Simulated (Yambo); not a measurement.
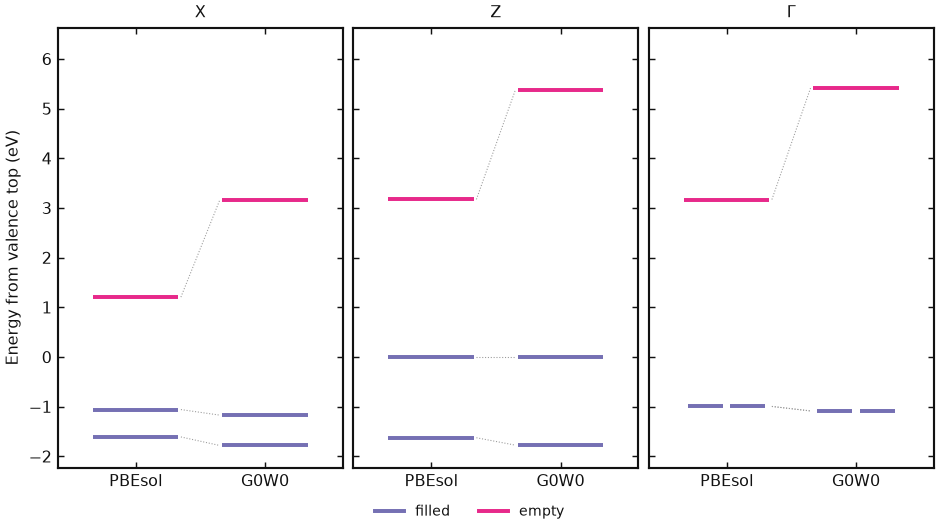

Levels at X, Z and Γ in PBEsol and in G0W0, each set counted from its own valence top. Only the states that were corrected are drawn, so degenerate partners can be missing. In reduced coordinates of the cell that was run, X is (0.5, −0.5, 0) and Z is (0.5, 0.5, −0.5).

System: CaC$_{2}$, space group I4/mmm, 3 atoms in the primitive cell; a = 3.869 Å, c = 6.404 Å (tetragonal axes). Starting point: PBEsol, PseudoDojo 0.4.1 SR PBEsol standard, no spin polarisation, no spin-orbit coupling, 4×4×4 k mesh, 1116 eV cutoff, fixed occupations (Yambo 5.3.0). Many-body step: G0W0 with frequency dependence of W plasmon pole, bands in the response 129, bands in the self-energy 129, cutoff of the response matrix 18 Ry and cutoff of exchange and Vxc 82 Ry.

### By how much does the gap open?

Over the k points that were corrected, the smallest gap goes from 1.20 eV in PBEsol (Z to X) to 3.16 eV in G0W0 (Z to X), a change of +1.96 eV (+162 %).

### What are the quasiparticle weights at the band edges?

The quasiparticle weight (renormalisation factor) lies between 0.78 and 0.84 for the top filled and first empty levels.

### Is the correction a rigid shift of the empty levels?

Counted from the valence top, the lowest empty level moves by +1.96 eV at X, +2.20 eV at Z and +2.25 eV at Γ: a spread of 0.29 eV on a mean of 2.14 eV, so one scissor shift describes this level only roughly. Only one empty level a point was corrected, so a higher one could drop under them. The top filled level also moves against the valence top, by −0.11 eV at X.

```csv
k point,PBEsol direct gap (eV),G0W0 direct gap (eV)
X,2.26,4.33
Z,3.17,5.37
Γ,4.17,6.51
```

The k mesh is coarse (spacing up to 0.57 Å⁻¹), so the values aren't converged. The cell comes from a database of computed structures, and whether it is the stable form of this composition wasn't checked. Bands, cutoffs and mesh are finite, so these values aren't at the basis limit.

A run of the Yambo calculation behind this (3 atoms in its input) took 19 min (wall time) on one thread of Arm Neoverse V2. The host was shared, so the time is rough. The ground-state run before it isn't counted.
